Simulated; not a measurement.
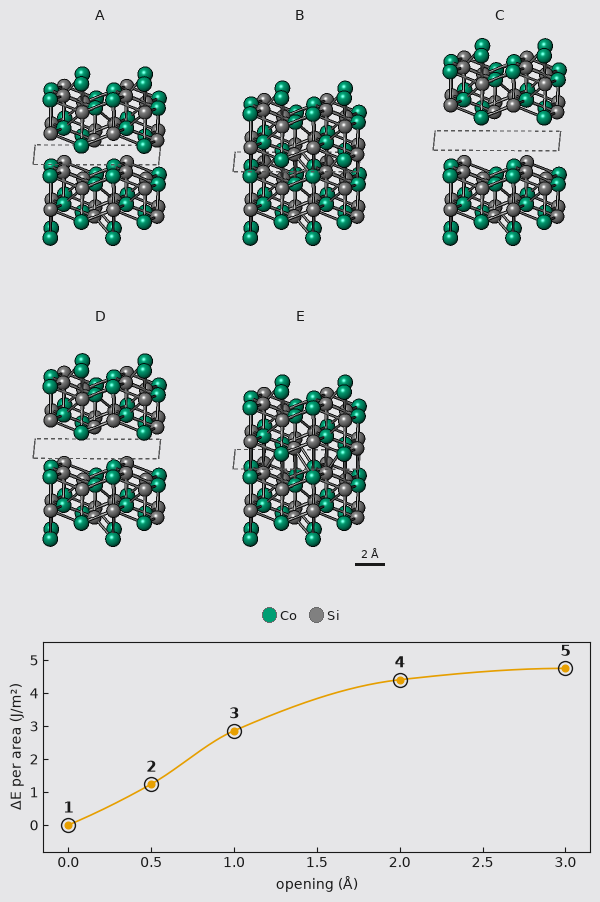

A scan of crystalline CoSi (P2_13): the crystal is pulled apart rigidly along the normal of the (1 0 0) plane of the conventional cell, at a cut between a plane of Co/Si below and one of Co/Si above, 1.28 Å apart. One cut stands in each cell, which starts 8.8 Å high; nothing is relaxed, and the dashed outline marks the cut. The frames are shuffled; the numbered points of the plot belong to them. A ball-and-stick model of the layers on both sides of the cut, seen from the side, nearly along the cut plane.

Level of theory: DFT PBEsol, scalar-relativistic, plane waves, PAW. Settings: plane-wave cutoff 420 eV; k-point mesh 9 × 9 × 5; occupations gaussian; smearing width 0.15 eV; no spin polarisation. Energies (free energies at the smearing named) are counted from the relaxed crystal.

### Which frame belongs to which numbered point?

Point 1 is frame B (the opening 0.00 Å, 0.000 J/m²); 2 is frame E (the opening 0.50 Å, 1.239 J/m²); 3 is frame A (the opening 1.00 Å, 2.858 J/m²); 4 is frame D (the opening 2.00 Å, 4.404 J/m²); 5 is frame C (the opening 3.00 Å, 4.750 J/m²). At the widest opening, 3.00 Å, the energy has risen by 4.750 J/m², and it is still rising, so the work of separation is somewhat larger. The steepest rise lies between 0.50 Å and 1.00 Å, with a mean traction of about 32 GPa.

Limits of the set-up: an element that often carries a moment was run without spin polarisation.

Cost: 5 of the runs behind this (PBEsol single point; inputs of 16 atoms) took 2.1 to 3.4 min of wall time each (median 2.6 min), on 2 threads of Arm Neoverse V2. Launch command: `dft run input.yaml --threads 2 --pin off --max-ram 5120MiB --backend cpu --events-out ev --progress --plain --runs-dir out`. The hosts were shared, so the times are rough. The program was a development build.
